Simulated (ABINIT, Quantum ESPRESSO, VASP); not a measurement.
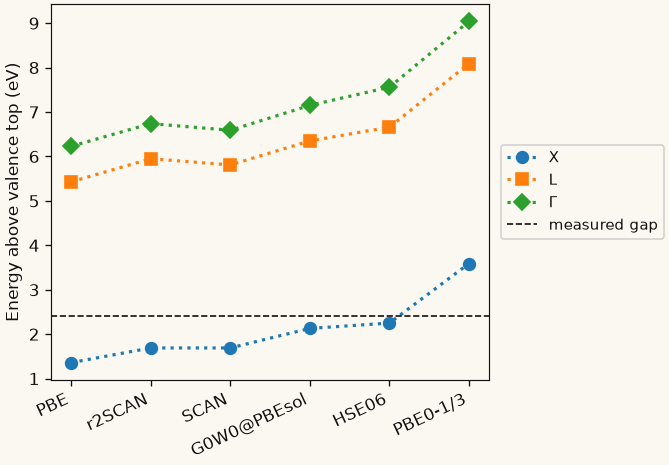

Lowest conduction level at each named k point, counted from the valence-band top at Γ, by several methods on one cell of zincblende SiC, space group F-43m, 2 atoms in the primitive cell; cubic a = 4.358 Å. All runs are without spin-orbit coupling and carry no moments. The dashed line is the measured gap, 2.40 eV (doi:10.1038/s41598-020-64415-4).

### How far does each method lie from the measured gap?

The misses are −1.04 eV for PBE, −0.71 eV for r2SCAN, −0.71 eV for SCAN, −0.27 eV for G0W0@PBEsol, −0.15 eV for HSE06 and +1.19 eV for PBE0-1/3. The measured value also holds zero-point and thermal shifts, which these runs lack.

### How do the methods rank at X?

From low to high: PBE 1.36, r2SCAN 1.69, SCAN 1.69, G0W0@PBEsol 2.13, HSE06 2.25, PBE0-1/3 3.59 eV. Too close to rank are r2SCAN against SCAN (different programs, potentials, meshes and cutoffs) and G0W0@PBEsol against HSE06 (different programs, potentials, meshes and cutoffs).

### Do the methods agree on which of these conduction levels is lowest?

Yes: all put it at X.

```
     method           program  X (eV)  L (eV)  Γ (eV)
        PBE              VASP    1.36    5.43    6.23
     r2SCAN            ABINIT    1.69    5.95    6.74
       SCAN  Quantum ESPRESSO    1.69    5.81    6.59
G0W0@PBEsol            ABINIT    2.13    6.35    7.15
      HSE06              VASP    2.25    6.66    7.56
   PBE0-1/3            ABINIT    3.59    8.09    9.04
```

Settings. PBE: VASP PAW PBE potentials, release 64 (Si, C), 10×10×10 k mesh, 520 eV cutoff, Gaussian smearing of 0.03 eV (VASP 6.6.1). r2SCAN: JTH PAW PBE v2.0, 10×10×10 k mesh, 653 eV cutoff, Fermi-Dirac smearing of 0.05 eV (ABINIT). SCAN: SG15 PBE 1.2, 8×8×8 k mesh, 1197 eV cutoff, Fermi-Dirac smearing of 0.05 eV (Quantum ESPRESSO). G0W0@PBEsol: PBEsol, PseudoDojo NC SR PBEsol v0.4.1 standard, 6×6×6 k mesh, 1116 eV cutoff, fixed occupations (ABINIT 10.8.3 (patched build)), G0W0 with cutoff of the screening (Ha) 6, bands in the sums 60, wave-function cutoff in the screening (Ha) 25, frequency treatment Godby-Needs plasmon pole and extrapolar completion of the band sums yes. HSE06: VASP PAW PBE potentials, release 64 (Si, C), 8×8×8 k mesh, 520 eV cutoff, Gaussian smearing of 0.02 eV (VASP). PBE0-1/3: SPMS NC PBE v1.0, 8×8×8 k mesh, 816 eV cutoff, fixed occupations (ABINIT 10.8.3 (patched build)).

These are six of the 48 methods that were run on this cell. Runs that lie over 0.07 eV from the median of the programs for their method weren't drawn. The runs come from different programs and meshes, which adds differences of its own. LDA, GGA and most meta-GGA functionals understate gaps. r2SCAN and HSE06: the PAW data sets were made with another functional. SCAN and PBE0-1/3: the potentials were made for another functional. HSE06 and PBE0-1/3: the k mesh is thin for exact exchange. G0W0@PBEsol: the k mesh is thin for GW. The GW values are at finite bands, cutoffs and mesh, short of the basis limit.

Cost: SCAN band structure in Quantum ESPRESSO, 2.7 min on 2 MPI ranks. The hosts were shared with other jobs, which can slow a run. Quantum ESPRESSO was version 7.5.
